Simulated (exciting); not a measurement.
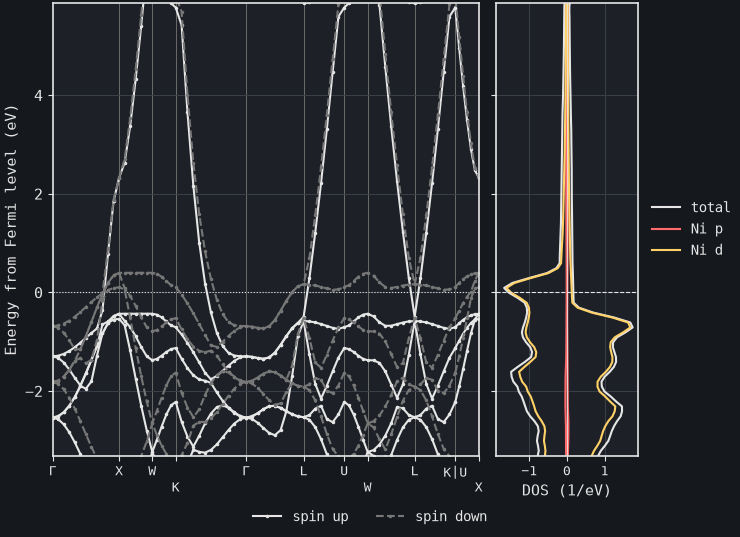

Band structure and density of states. Energies are counted from the Fermi level. The partial curves are projected inside the muffin-tin spheres; the rest of the total lies in parts that aren't drawn and between the spheres. Spin-down states are drawn negative.

Calculation on fcc Ni, space group Fm-3m (No. 225), 1 atom in the primitive cell; cubic a = 3.475 Å.

Method: PBEsol, all-electron LAPW+lo, shipped species files, valence relativity iora*, collinear spin, ferromagnetic start, no spin-orbit coupling, 13×13×13 k mesh, Fermi-Dirac smearing of 0.05 eV (exciting sodium).

Question: Does this material conduct, going by its bands?

Answer: A metal: 1 spin-up and 4 spin-down bands cross the Fermi level along this path.

Question: What is the density of states at the Fermi level?

Answer: The density of states at the Fermi level is about 1.6 per eV and cell (mean within 0.25 eV).

The run ends ferromagnetic, with 0.63 μB a cell. Bands are joined in order of energy, so crossings between the computed points show as kinks or gaps.

Timing: the PBEsol band structure behind this took 2 min on one thread of Arm Neoverse V2. Launch command: `OMP_NUM_THREADS=1 exciting_smp`. The host was shared with other jobs, which can slow a run.
